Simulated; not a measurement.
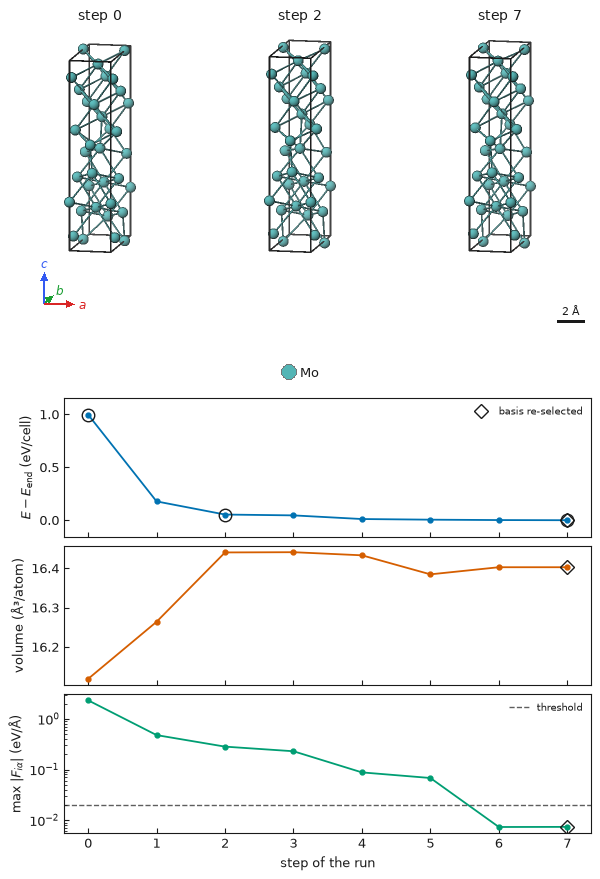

Frames of a relaxation of an interface cell of composition Mo, marked on the history of the run. Style: ball-and-stick. Shown: the cell of the calculation (origin shifted), slightly off an axis.

Case: symmetric tilt boundary Sigma 5 (2 1 0), mirror between planes, shift [0, 0.5].

Theory: DFT PBE, scalar-relativistic, plane waves, PAW. (plane-wave cutoff 420 eV; k-point mesh 10 × 6 × 3; occupations gaussian; smearing width 0.1 eV; no spin polarisation; cell relaxed at fixed a, b, alpha, beta, gamma; force threshold 0.02 eV/Å; at most 60 steps)

Question: What happens along the run?

Answer: The largest moves relative to the cell, 0.17 Å, are those of Mo atoms. Cell: a unchanged at 3.160 Å, b unchanged at 7.067 Å, c 14.434 → 14.688 Å (+1.8 %). Volume +1.8 %. Some distances before and after: Mo–Mo 2.378 → 2.615 Å, Mo–Mo 2.634 → 2.788 Å, Mo–Mo 3.160 → 3.066 Å, Mo–Mo 2.737 → 2.662 Å. The energy falls by 0.998 eV per cell of the calculation in 6 accepted moves (7 points after the start). Largest force component: 2.3 eV/Å at the start, 0.0074 eV/Å at the end. The pressure goes from 3.71 to −1.39 GPa. The SCF was repeated once at an unchanged geometry on a basis and grid sized afresh for the cell, which shifted the energy by 1.5 meV per cell of the calculation at most. The run took 8.4 min on 4 threads of Arm Neoverse V1 (shared host), peak memory 2.5 GiB. Energy changes below include the shifts from bases selected anew. From step 0 to 2: Mo atoms move most (0.16 Å), volume +2.0 %, energy −0.944 eV per cell of the calculation. From step 2 to 7: Mo atoms move most (0.05 Å), volume −0.2 %, energy −53.6 meV per cell of the calculation.
